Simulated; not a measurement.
Read the following structure.

```yaml
crystal:
  lattice:
    - [3.27319, 0.00000, 0.00000]
    - [0.00000, 3.27319, 0.00000]
    - [0.00000, 0.00000, 3.27319]
  atoms:
    - { symbol: Ti, position: [0.00000, 0.00000, 0.00000] }
    - { symbol: Ti, position: [0.50000, 0.50000, 0.50000] }
```

**What would you see if this were drawn?**

The element is titanium. The atoms follow space group Im-3m (No. 229); the Bravais lattice is body-centred cubic. The structure is of the kind named body-centred cubic (W type). The cell holds two atoms. The coordination shell of Ti holds eight Ti in a cubic arrangement at 2.83 Å. Some metal-metal contacts may not be counted. The bonds build a three-dimensional framework.

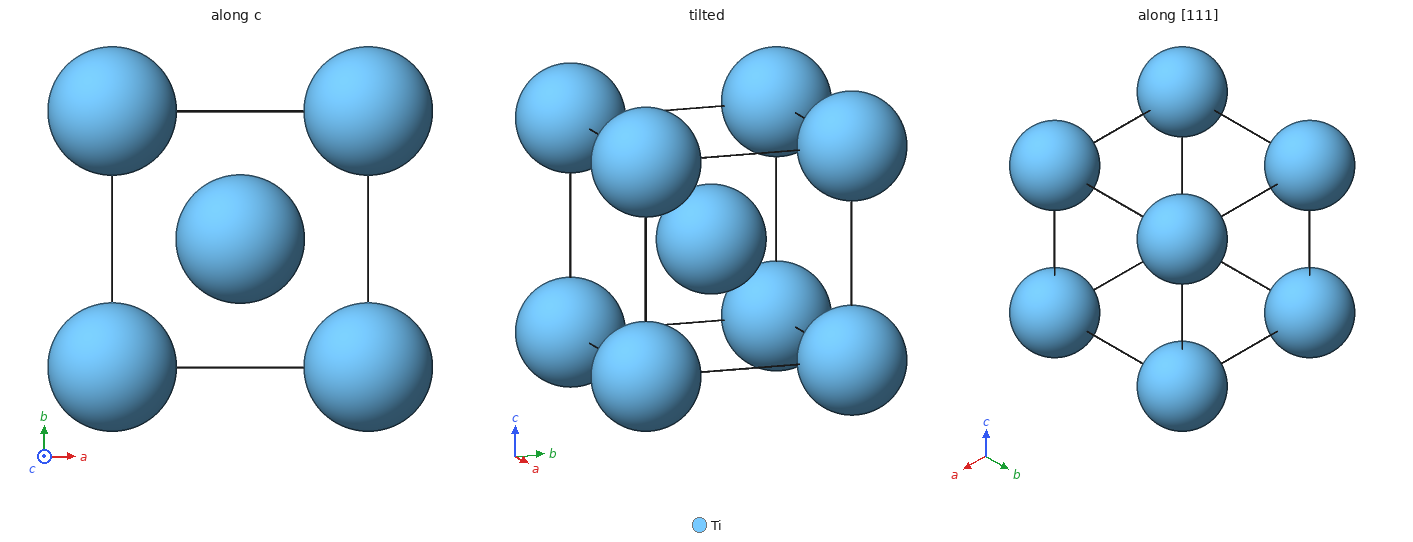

Crystal structure, spheres-only style, seen along the c axis, slightly off an axis and along [111]. The edges of the conventional unit cell are marked. Colours: titanium blue.

Starting structure: a structure based on an entry of the Crystallography Open Database. The cell was then strained or its atoms displaced on purpose. It went into a calculation with the program.

At this level of theory the cell isn't at rest (stretched, at -6 GPa), so its distances can differ from those at equilibrium, the more so the softer the solid.

A run of the PBEsol single point behind this took 0.82 s (wall time) on one thread of AMD EPYC 9R45 (Zen 5), with a peak memory of 0.38 GiB. Launch command: `dft run input.yaml --threads 1 --pin off --max-ram 2560MiB --backend cpu --events-out ev --progress --plain --runs-dir out`. The host was shared, so the time is rough. The program was a development build.
